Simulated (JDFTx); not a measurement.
## Energy of CdO along an even scaling of the cell

System: CdO (2 atoms in the cell).
Method: Kohn-Sham DFT of a periodic cell, PBEsol, PseudoDojo-SR-PBEsol-0.4.1-standard, no spin polarisation (JDFTx 1.7.0 (patched build)).

The 7 runs differ only in the geometry, by an even scaling of the cell at fixed fractional positions. The structure derives from an entry of the Crystallography Open Database.

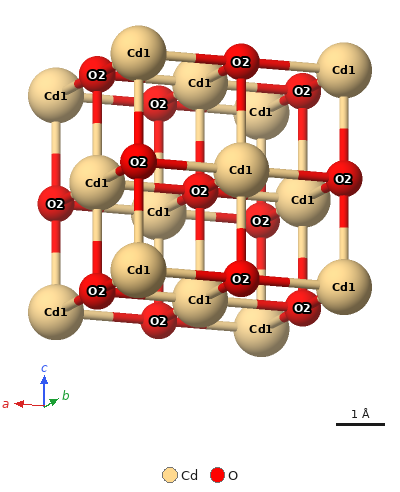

Figure 1. The structure of run 4 (ball-and-stick view of the cell 4 times as large as that of the calculation, set on its symmetry axes, seen at an oblique angle; atoms are numbered from 1 in the order of the input). An atom can appear more than once, as a periodic image.

## Input of run 4
```
lattice \
    0.0000000000     4.4399115298     4.4399115298 \
    4.4399115298     0.0000000000     4.4399115298 \
    4.4399115298     4.4399115298     0.0000000000
coords-type Lattice
ion Cd     0.0000000000     0.0000000000     0.0000000000 1
ion O      0.5000000000     0.5000000000     0.5000000000 1

ion-species pseudo/Cd.upf
ion-species pseudo/O.upf
elec-cutoff 51 408
elec-ex-corr gga-PBEsol
kpoint-folding 10 10 10
elec-smearing Fermi 0.0018374661
elec-n-bands 19
electronic-SCF nIterations 100 energyDiffThreshold 1e-09
electronic-minimize nIterations 30 energyDiffThreshold 1e-7
forces-output-coords Cartesian

dump-name run.$VAR
dump End Ecomponents EigStats BandEigs Kpoints Forces Stress
```

Command:
```bash
jdftx -c 1 -i CdO.in -o CdO.out
```

Lattice vectors (Å) and fractional positions of run 4:
```
   0.000000    2.349500    2.349500
   2.349500    0.000000    2.349500
   2.349500    2.349500    0.000000
Cd  0.000000  0.000000  0.000000
O   0.500000  0.500000  0.500000
```

Run 5 differs from it as follows:
```diff
-    0.0000000000     4.4399115298     4.4399115298 \
-    4.4399115298     0.0000000000     4.4399115298 \
-    4.4399115298     4.4399115298     0.0000000000
+    0.0000000000     4.4693157743     4.4693157743 \
+    4.4693157743     0.0000000000     4.4693157743 \
+    4.4693157743     4.4693157743     0.0000000000
```

## Results, with one run withheld

| run | volume per atom (Å³) | free energy per atom, from the lowest run given (meV) | pressure (GPa) |
| --- | --- | --- | --- |
| 1 | 12.191 | 19.79 | 9.37 |
| 2 | 12.451 | 7.61 | 5.59 |
| 3 | 12.710 | 1.23 | 2.21 |
| 4 | 12.970 | 0.00 | −0.79 |
| 5 | 13.229 | ? | ? |
| 6 | 13.488 | 10.81 | −5.85 |
| 7 | 13.748 | 21.90 | −7.96 |

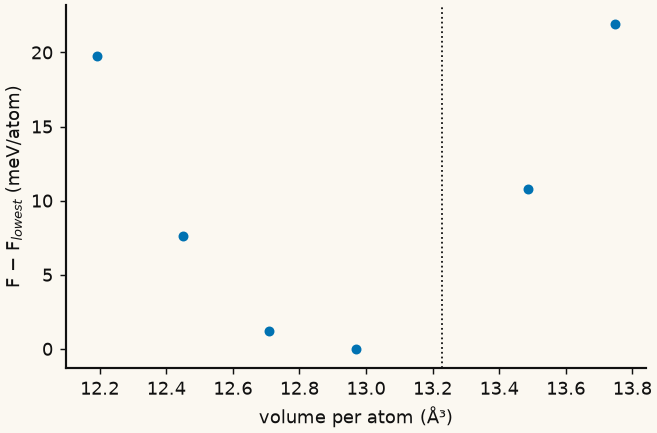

Figure 2. Free energy per atom of the runs given; the dotted line marks run 5.

Estimate the energy of run 5 from the others.

A cubic polynomial in V^(−2/3) (the Birch–Murnaghan form), fitted to the 6 runs given, misses them by at most 0.01 meV per atom. With x = V^(−2/3) − 0.18174 Å⁻², it reads F = −0.13802 − 14.874 x + 3.9737e+05 x² + 8.5492e+05 x³ (meV per atom). At run 5 it gives 3.37 meV per atom, and the run itself gives 3.36. The slope of the fit gives a pressure −dF/dV of −3.39 GPa there, and the run prints −3.47 GPa. The two needn't agree exactly: the fit is approximate, and the printed stress carries an error of its own. The fit has its minimum at 12.905 Å³ per atom, where V d²F/dV² gives 145 GPa: the bulk modulus at this level, since symmetry fixes the shape and the positions.

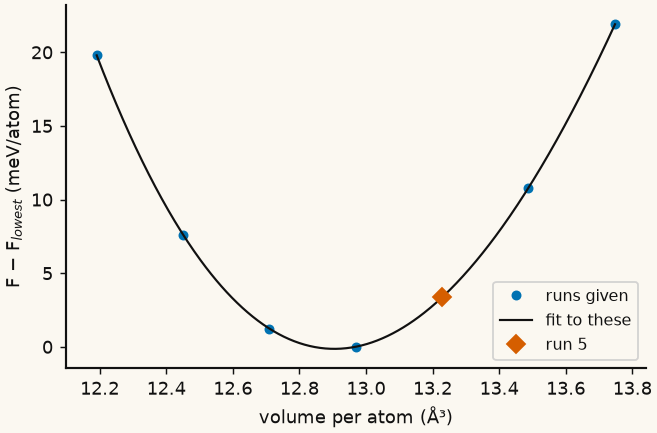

Figure 3. The fit and the withheld run.

## Some lines of the output (run 5)
```
[...]
unit cell volume = 178.547
     Etot =     -183.9371958815561925
        F =     -183.9372159641994529
	HOMO-LUMO gap: +0.018951
	Optical gap  : +0.062072 at state 1 ( [ +0.000000 +0.000000 +0.100000 ] spin 0 )
```

Cost: 7 timed runs behind this (PBEsol equation of state; inputs of 2 atoms) needed 60 to 96 s of wall time each (median 94 s), on one thread of Intel Xeon 6975P-C (Granite Rapids). The hosts were shared with other jobs, which can slow a run.
